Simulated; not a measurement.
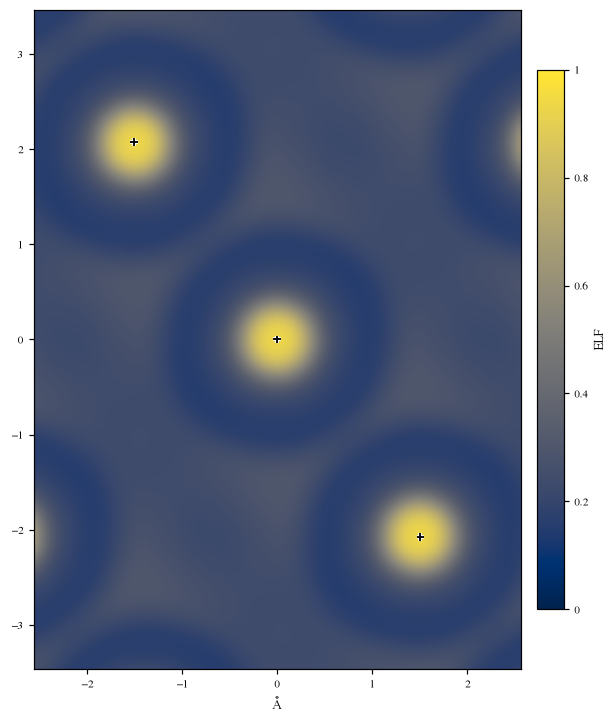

The electron localisation function on a plane through atoms (crosses mark nuclei in the plane).

The calculation used DFT PBE, scalar-relativistic, plane waves, PAW.

Candidates:
A. Cu, a = 4.42 Å, b = 6.98 Å, c = 2.56 Å, α = 79.30°, β = 126.00°, γ = 108.43°. Space group C2/m; computed without spin polarisation.
B. Si7Ge, a = 5.50 Å, b = 5.50 Å, c = 5.50 Å, α = 90.00°, β = 90.00°, γ = 90.00°. Space group P-43m; a cell that goes back to a database of computed crystals (as listed there, or changed since), not necessarily the ambient phase.
C. HfO2, a = 5.10 Å, b = 5.10 Å, c = 5.10 Å, α = 90.00°, β = 90.00°, γ = 90.00°. Space group Fm-3m.

Which candidate gave the map?

Candidate A: Cu on the (010) plane of the calculation cell, which holds Cu. Cu–Cu (2.56 Å): the ELF is about 0.20 at the midpoint; no localised pair shows between them.

Run times: 3 timed runs behind this (PBE cell relaxation; inputs of 3 to 8 atoms) took 1.2 to 40 s of wall time each, on 2 to 8 threads of various AMD EPYC, Arm Neoverse and Intel Xeon processors. The hosts were shared, so the times are rough. The program was a development build.
